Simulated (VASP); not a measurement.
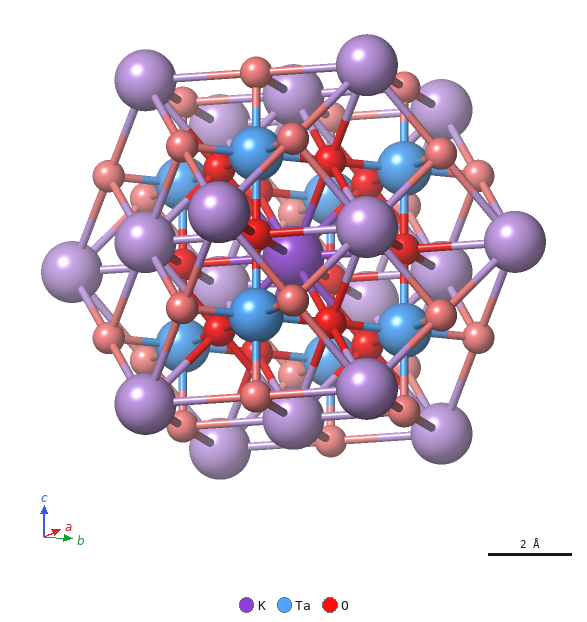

*The input geometry (ball-and-stick view of the cell of the calculation, seen at an oblique angle; neighbours outside the cell are drawn fainter). An atom can appear more than once, as a periodic image.*

Optical-spectrum calculation of KTaO₃ (part 1 of 4)

- system: KTaO₃ (Pm-3m, 5 atoms in the cell)
- method: Kohn-Sham DFT of a periodic cell, PBE, VASP PAW PBE potentials, recommended, no spin polarisation (VASP 6.6.1)

The structure derives from an entry of the Crystallography Open Database.

**OSZICAR**
```
N       E                     dE             d eps       ncg     rms          rms(c)
DAV:   1     0.328636148314E+03    0.32864E+03   -0.17505E+04  3570   0.745E+02
DAV:   2    -0.305359914165E+02   -0.35917E+03   -0.33234E+03  3984   0.257E+02
DAV:   3    -0.489305592891E+02   -0.18395E+02   -0.18095E+02  4658   0.570E+01
DAV:   4    -0.495929964611E+02   -0.66244E+00   -0.65982E+00  5004   0.654E+00
DAV:   5    -0.495967976548E+02   -0.38012E-02   -0.38006E-02  4181   0.525E-01    0.340E+01
RMM:   6    -0.413818569694E+02    0.82149E+01   -0.99295E+00  3893   0.954E+00    0.141E+01
RMM:   7    -0.410961439794E+02    0.28571E+00   -0.27656E-01  4136   0.183E+00    0.857E+00
RMM:   8    -0.410395856651E+02    0.56558E-01   -0.15558E-01  4293   0.173E+00    0.120E+00
RMM:   9    -0.410325084710E+02    0.70772E-02   -0.71286E-03  4744   0.359E-01    0.283E-01
RMM:  10    -0.410314612522E+02    0.10472E-02   -0.58985E-03  4593   0.281E-01    0.154E-01
RMM:  11    -0.410313662620E+02    0.94990E-04   -0.34972E-04  5043   0.793E-02    0.712E-02
RMM:  12    -0.410313585105E+02    0.77515E-05   -0.10348E-04  5220   0.391E-02    0.209E-02
RMM:  13    -0.410313658196E+02   -0.73091E-05   -0.40011E-05  5429   0.223E-02    0.392E-03
RMM:  14    -0.410313679981E+02   -0.21785E-05   -0.10772E-05  5935   0.921E-03    0.191E-03
RMM:  15    -0.410313687739E+02   -0.77580E-06   -0.42053E-06  5797   0.500E-03    0.448E-04
RMM:  16    -0.410313691373E+02   -0.36340E-06   -0.17232E-06  5265   0.292E-03    0.365E-04
RMM:  17    -0.410313692827E+02   -0.14541E-06   -0.82913E-07  4589   0.178E-03    0.126E-04
RMM:  18    -0.410313693340E+02   -0.51329E-07   -0.28293E-07  3990   0.104E-03
   1 F= -.41031369E+02 E0= -.41031369E+02  d E =-.323175E-11
 imaginary and real dielectric function
```

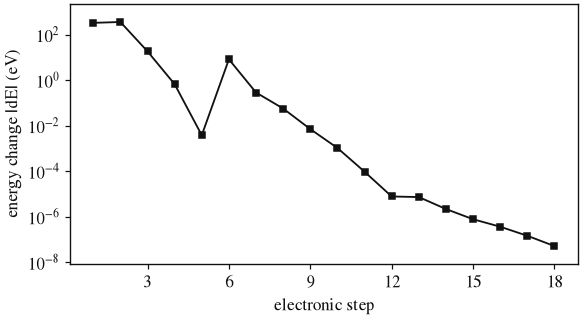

*Convergence of the self-consistent field: energy change |dE| against the electronic step.*

It takes 18 electronic steps. The density is held fixed in the first few steps, and dE rises again when its update begins.

**Parts of OUTCAR**
```
PREC = Accurate
   ENCUT = 520
   EDIFF = 1E-7
   ISMEAR = 0
   LREAL = False
   LASPH = True
   NELM = 80
   ISIF = 2
   GGA = PE

 ion  position               nearest neighbor table
   1  0.500  0.500  0.500-   3 2.82   4 2.82   5 2.82   3 2.82   4 2.82   3 2.82   5 2.82   3 2.82
                             4 2.82   5 2.82   4 2.82   5 2.82   2 3.45   2 3.45   2 3.45   2 3.45
   2  0.000  0.000  0.000-   3 1.99   4 1.99   5 1.99   5 1.99   4 1.99   3 1.99   1 3.45   1 3.45
                             1 3.45   1 3.45   1 3.45   1 3.45   1 3.45   1 3.45
   3  0.500  0.000  0.000-   2 1.99   2 1.99   1 2.82   1 2.82   1 2.82   1 2.82
   4  0.000  0.500  0.000-   2 1.99   2 1.99   1 2.82   1 2.82   1 2.82   1 2.82
   5  0.000  0.000  0.500-   2 1.99   2 1.99   1 2.82   1 2.82   1 2.82   1 2.82

  LATTYP: Found a simple cubic cell.
 ALAT       =     3.9890690789

  Lattice vectors:

 A1 = (   3.9890690789,   0.0000000000,   0.0000000000)
 A2 = (   0.0000000000,   3.9890690789,   0.0000000000)
 A3 = (   0.0000000000,   0.0000000000,   3.9890690789)

Analysis of symmetry for initial positions (statically):
=====================================================================
 Subroutine PRICEL returns:
 Original cell was already a primitive cell.

 Routine SETGRP: Setting up the symmetry group for a
 simple cubic supercell.

 Subroutine GETGRP returns: Found 48 space group operations
 (whereof 48 operations were pure point group operations)
 out of a pool of 48 trial point group operations.

The static configuration has the point symmetry O_h .

Analysis of symmetry for dynamics (positions and initial velocities):
=====================================================================
 Subroutine PRICEL returns:
 Original cell was already a primitive cell.

 Routine SETGRP: Setting up the symmetry group for a
 simple cubic supercell.

 Subroutine GETGRP returns: Found 48 space group operations
 (whereof 48 operations were pure point group operations)
 out of a pool of 48 trial point group operations.

The dynamic configuration has the point symmetry O_h .

 Subroutine INISYM returns: Found 48 space group operations
 (whereof 48 operations are pure point group operations),
 and found     1 'primitive' translations

----------------------------------------------------------------------------------------

                                     Primitive cell

  volume of cell :      63.4767

  direct lattice vectors                    reciprocal lattice vectors
     3.989069079  0.000000000  0.000000000     0.250685055  0.000000000  0.000000000
     0.000000000  3.989069079  0.000000000     0.000000000  0.250685055  0.000000000
     0.000000000  0.000000000  3.989069079     0.000000000  0.000000000  0.250685055

  length of vectors
     3.989069079  3.989069079  3.989069079     0.250685055  0.250685055  0.250685055

  position of ions in fractional coordinates (direct lattice)
     0.500000000  0.500000000  0.500000000
     0.000000000  0.000000000  0.000000000
     0.500000000  0.000000000  0.000000000
     0.000000000  0.500000000  0.000000000
     0.000000000  0.000000000  0.500000000

  ion indices of the primitive-cell ions
   primitive index   ion index
                 1           1
                 2           2
                 3           3
                 4           4
                 5           5

----------------------------------------------------------------------------------------

 KPOINTS: Automatic mesh

Automatic generation of k-mesh.
 Grid dimensions read from file:
 generate k-points for:    8    8    8

 Generating k-lattice:

  Cartesian coordinates                     Fractional coordinates (reciprocal lattice)
     0.031335632  0.000000000  0.000000000     0.125000000  0.000000000  0.000000000
     0.000000000  0.031335632  0.000000000     0.000000000  0.125000000  0.000000000
     0.000000000  0.000000000  0.031335632     0.000000000  0.000000000  0.125000000

  Length of vectors
     0.031335632  0.031335632  0.031335632

  Shift w.r.t. Gamma in fractional coordinates (k-lattice)
     0.000000000  0.000000000  0.000000000

 Subroutine IBZKPT returns following result:
 ===========================================

 Found     35 irreducible k-points:

 Following reciprocal coordinates:
            Coordinates               Weight
  0.000000  0.000000  0.000000      1.000000
  0.125000  0.000000  0.000000      6.000000
  0.250000  0.000000  0.000000      6.000000
  0.375000  0.000000  0.000000      6.000000
  0.500000  0.000000  0.000000      3.000000
  0.125000  0.125000  0.000000     12.000000
  0.250000  0.125000  0.000000     24.000000
  0.375000  0.125000  0.000000     24.000000
  0.500000  0.125000  0.000000     12.000000
  0.250000  0.250000  0.000000     12.000000
  0.375000  0.250000  0.000000     24.000000
  0.500000  0.250000  0.000000     12.000000
  0.375000  0.375000  0.000000     12.000000
  0.500000  0.375000  0.000000     12.000000
  0.500000  0.500000  0.000000      3.000000
  0.125000  0.125000  0.125000      8.000000
  0.250000  0.125000  0.125000     24.000000
  0.375000  0.125000  0.125000     24.000000
  0.500000  0.125000  0.125000     12.000000
  0.250000  0.250000  0.125000     24.000000
  0.375000  0.250000  0.125000     48.000000
  0.500000  0.250000  0.125000     24.000000
  0.375000  0.375000  0.125000     24.000000
  0.500000  0.375000  0.125000     24.000000
 [... further k-points ...]
   k-points           NKPTS =     35   k-points in BZ     NKDIM =     35   number of bands    NBANDS=     51
   number of dos      NEDOS =   1000   number of ions     NIONS =      5
   total plane-waves  NPLWV =  27000
   dimension x,y,z NGX =    30 NGY =   30 NGZ =   30
   dimension x,y,z NGXF=    60 NGYF=   60 NGZF=   60
   ions per type =               1   1   3
   NGX,Y,Z   is equivalent  to a cutoff of  12.50, 12.50, 12.50 a.u.
   NGXF,Y,Z  is equivalent  to a cutoff of  25.01, 25.01, 25.01 a.u.
 SYSTEM =  unknown system
   PREC   = accura    normal or accurate (medium, high low for compatibility)
   ISTART =      0    job   : 0-new  1-cont  2-samecut
   ICHARG =      2    charge: 1-file 2-atom 10-const
   ISPIN  =      1    spin polarized calculation?
   LNONCOLLINEAR =      F non collinear calculations
   LSORBIT =      F    spin-orbit coupling
   LASPH  =      T    aspherical Exc in radial PAW
   ENCUT  =  520.0 eV  38.22 Ry    6.18 a.u.   7.42  7.42  7.42*2*pi/ulx,y,z
   NELM   =     80;   NELMIN=  2; NELMDL= -5     # of ELM steps
   EDIFF  = 0.1E-06   stopping-criterion for ELM
   LREAL  =      F    real-space projection
   EDIFFG = 0.1E-05   stopping-criterion for IOM
   NSW    =      0    number of steps for IOM
   IBRION =     -1    ionic relax: 0-MD 1-quasi-New 2-CG
   NFREE  =      0    steps in history (QN), initial steepest desc. (CG)
   ISIF   =      2    stress and relaxation
   ISYM   =      2    0-nonsym 1-usesym 2-fastsym
   POTIM  = 0.5000    time-step for ionic-motion
   TEBEG  =    0.0;   TEEND  =   0.0 temperature during run
   PSTRESS=    0.0 pullay stress
   NELECT =      38.0000    total number of electrons
   NUPDOWN=      -1.0000    fix difference up-down
   EMIN   =  10.00;   EMAX   =-10.00  energy-range for DOS
   EFERMI =   0.00;   METHOD = LEGACY
   ISMEAR =     0;   SIGMA  =   0.03  broadening in eV -4-tet -1-fermi 0-gaus
   EFERMI_NEDOS =   21; number of points for ismear=-14 and -15
   IALGO  =     68    algorithm
   IMIX   =      4    mixing-type and parameters
     AMIX     =   0.40;   BMIX     =  1.00
     AMIX_MAG =   1.60;   BMIX_MAG =  1.00
  volume/ion in A,a.u.               =      12.70        85.67
  Fermi-wavevector in a.u.,A,eV,Ry     =   1.379742  2.607334 25.901238  1.903687
  Thomas-Fermi vector in A             =   2.504683
   LORBIT       =      0    0 simple, 1 ext, 2 COOP (PROOUT), +10 PAW based schemes
   GGA     = PE    functional components
   LHFCALC =     F    Hartree Fock is set to
   AEXX    =    0.0000 exact exchange contribution
   IVDW    =     0    specifies the selected vdW correction
   LEPSILON=     F    determine dielectric tensor
   LRPA    =     F    only Hartree local field effects (RPA)
 non-spin polarized calculation
 RMM-DIIS sequential band-by-band and
 Gauss-broadening in eV      SIGMA  =   0.03
  energy-cutoff  :      520.00
  volume of cell :       63.48
 maximum number of plane-waves:      1743
 NGX is ok and might be reduce to    30
   NGX = 15   NGY = 15   NGZ = 15

 number of electron      37.9999976 magnetization

 Free energy of the ion-electron system (eV)
  ---------------------------------------------------
  ext. energy  EPLUGINS =         0.00000000
  ---------------------------------------------------
  free energy    TOTEN  =       -41.03136933 eV

  energy without entropy =      -41.03136933  energy(sigma->0) =      -41.03136933

 E-fermi :   1.9239     XC(G=0): -10.8708     alpha+bet :-11.2738

 val. band max:        1.7982071845   @ k =   0.5000   0.5000   0.5000
 cond. band min:       3.9730440305   @ k =   0.0000   0.0000   0.0000
 fundamental gap:      2.1748368459
 Fermi energy:         1.9239064951

 k-point     1 :       0.0000    0.0000    0.0000
  band No.  band energies     occupation
      1     -32.3276      2.00000
      2     -32.3276      2.00000
      3     -32.3276      2.00000
      4     -25.5251      2.00000
      5     -15.7515      2.00000
      6     -15.0452      2.00000
      7     -15.0452      2.00000
      8      -9.0745      2.00000
      9      -9.0745      2.00000
     10      -9.0745      2.00000
     11      -0.6247      2.00000
     12      -0.6247      2.00000
     13      -0.6247      2.00000
     14       0.7400      2.00000
     15       0.7400      2.00000
     16       0.7400      2.00000
     17       1.1766      2.00000
     18       1.1766      2.00000
     19       1.1766      2.00000
     20       3.9730      0.00000
     21       3.9730      0.00000
     22       3.9730      0.00000
     23       8.4197      0.00000
     24       8.5547      0.00000
     25       8.5547      0.00000
     26       9.8618      0.00000
     27       9.8618      0.00000
     28      13.0300      0.00000
     29      13.0300      0.00000
     30      13.0300      0.00000
     31      15.5784      0.00000

 k-point     2 :       0.1250    0.0000    0.0000
  band No.  band energies     occupation
      1     -32.3411      2.00000
      2     -32.3271      2.00000
      3     -32.3271      2.00000
      4     -25.5210      2.00000
      5     -15.7058      2.00000
      6     -15.0417      2.00000
      7     -14.9625      2.00000
      8      -9.0689      2.00000
      9      -9.0689      2.00000
     10      -9.0535      2.00000
     11      -0.9996      2.00000
     12      -0.6425      2.00000
     13      -0.6425      2.00000
     14       0.5020      2.00000
     15       0.5020      2.00000
     16       0.6685      2.00000
     17       0.7314      2.00000
     18       1.0943      2.00000
     19       1.0943      2.00000
     20       3.9953      0.00000
     21       4.4570      0.00000
     22       4.4570      0.00000
     23       8.5625      0.00000
     24       8.6659      0.00000
     25       9.2286      0.00000
     26      10.0592      0.00000
     27      10.0924      0.00000
     28      12.9113      0.00000
     29      13.0741      0.00000
     30      13.0741      0.00000
     31      15.5874      0.00000

 k-point     3 :       0.2500    0.0000    0.0000
  band No.  band energies     occupation
      1     -32.3732      2.00000
      2     -32.3259      2.00000
      3     -32.3259      2.00000
      4     -25.5112      2.00000
      5     -15.6506      2.00000
      6     -15.0335      2.00000
      7     -14.6836      2.00000
      8      -9.0554      2.00000
      9      -9.0554      2.00000
     10      -9.0026      2.00000
     11      -2.0716      2.00000
     12      -0.6865      2.00000
     13      -0.6865      2.00000
     14       0.0077      2.00000
     15       0.0077      2.00000
     16       0.1294      2.00000
     17       0.5035      2.00000
     18       1.0165      2.00000
     19       1.0165      2.00000
     20       4.0503      0.00000
     21       5.4657      0.00000
     22       5.4657      0.00000
     23       8.5772      0.00000
     24       9.2498      0.00000
     25      10.2865      0.00000
     26      10.5544      0.00000
     27      10.9548      0.00000
     28      12.6357      0.00000
     29      13.1359      0.00000
     30      13.1359      0.00000
     31      15.6029      0.00000

 k-point     4 :       0.3750    0.0000    0.0000
  band No.  band energies     occupation
      1     -32.4050      2.00000
      2     -32.3247      2.00000
      3     -32.3247      2.00000
      4     -25.5014      2.00000
      5     -15.6429      2.00000
      6     -15.0255      2.00000
      7     -14.3148      2.00000
      8      -9.0418      2.00000
      9      -9.0418      2.00000
     10      -8.9512      2.00000
     11      -3.1822      2.00000
     12      -0.7309      2.00000
     13      -0.7309      2.00000
     14      -0.3796      2.00000
     15      -0.3796      2.00000
     16      -0.2183      2.00000
     17       0.3479      2.00000
     18       0.9691      2.00000
     19       0.9691      2.00000
     20       4.1070      0.00000
     21       6.4135      0.00000
     22       6.4135      0.00000
     23       8.5886      0.00000
     24       9.9204      0.00000
     25      10.8024      0.00000
     26      11.0812      0.00000
     27      12.2600      0.00000
     28      12.3734      0.00000
     29      13.1050      0.00000
     30      13.1050      0.00000
     31      15.4082      0.00000

 k-point     5 :       0.5000    0.0000    0.0000
  band No.  band energies     occupation
      1     -32.4180      2.00000
      2     -32.3242      2.00000
      3     -32.3242      2.00000
      4     -25.4973      2.00000
      5     -15.6469      2.00000
      6     -15.0216      2.00000
      7     -14.1386      2.00000
      8      -9.0362      2.00000
      9      -9.0362      2.00000
     10      -8.9296      2.00000
     11      -3.6373      2.00000
     12      -0.7482      2.00000
     13      -0.7482      2.00000
     14      -0.5203      2.00000
     15      -0.5203      2.00000
     16      -0.3351      2.00000
     17       0.2859      2.00000
     18       0.9522      2.00000
     19       0.9522      2.00000
     20       4.1310      0.00000
     21       6.8138      0.00000
     22       6.8138      0.00000
     23       8.5928      0.00000
     24      10.2705      0.00000
     25      10.9091      0.00000
     26      11.3116      0.00000
     27      12.2680      0.00000
     28      13.0529      0.00000
     29      13.0529      0.00000
     30      13.1648      0.00000
     31      14.7321      0.00000

 [... the levels of 18 k-points are left out ...]

 k-point    24 :       0.5000    0.3750    0.1250
  band No.  band energies     occupation
      1     -32.4136      2.00000
      2     -32.4000      2.00000
      3     -32.3345      2.00000
      4     -25.4831      2.00000
      5     -15.1576      2.00000
      6     -14.3590      2.00000
      7     -14.1828      2.00000
      8      -9.1159      2.00000
      9      -9.0877      2.00000
     10      -9.0103      2.00000
     11      -3.6524      2.00000
     12      -3.1769      2.00000
     13      -2.5005      2.00000
     14      -1.2902      2.00000
     15      -1.2147      2.00000
     16      -0.4955      2.00000
     17       0.6700      2.00000
     18       0.6935      2.00000
     19       1.6468      2.00000
     20       6.6330      0.00000
     21       6.9890      0.00000
     22       7.8798      0.00000
     23      10.1563      0.00000
     24      11.9064      0.00000
     25      12.0781      0.00000
     26      12.5429      0.00000
     27      12.6085      0.00000
     28      13.6507      0.00000
     29      13.9764      0.00000
     30      14.4407      0.00000
     31      14.5553      0.00000

 [... further k-points ...]

 [bands above 31 left out]

------------------------ aborting loop because EDIFF is reached ----------------------------------------
```

Time and hardware: the VASP run behind this (5 atoms in its input) took 35 s on 2 MPI ranks of Intel Xeon Platinum 8559C (Emerald Rapids). The command was `mpirun -np 2 vasp_std > vasp.out`. The host was shared, so the time is rough.
